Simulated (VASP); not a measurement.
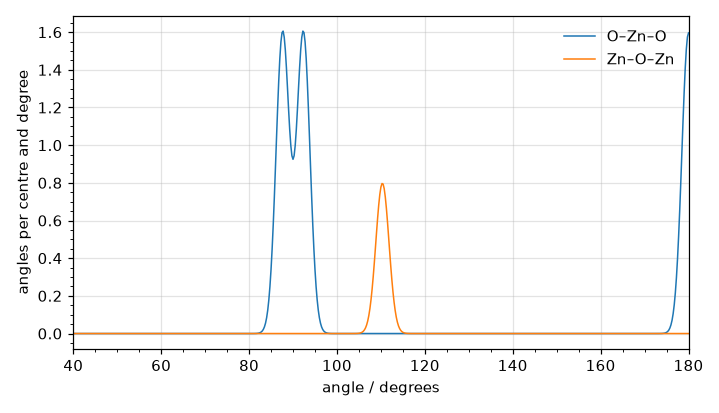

Bond-angle distributions computed from the structure of ZnO2; each angle is a Gaussian of σ = 1.5°. Bonds counted: O–Zn up to 2.29 Å. Structure used: a cell listed in the Materials Project, as set up for an electronic-structure calculation.

Give the groups of angles for each curve.

Answer. O–Zn–O: 88° (6 per centre); 92° (6 per centre); 180° (3 per centre)
Zn–O–Zn: 110° (3 per centre)

What coordination geometry do the angles point to, counting the bonds named above alone?

Answer. Zn has 6 O neighbours in an octahedral arrangement (distorted).

The structure has space group Pa-3 (No. 205); other forms of this composition would give other results.

Time and hardware: the PBE single point behind this (12 atoms in its input) took 6 min on one MPI rank of AMD EPYC 7571. Launch command: `mpirun -np 1 vasp_std > vasp.out`. The host was shared, so the time is rough.
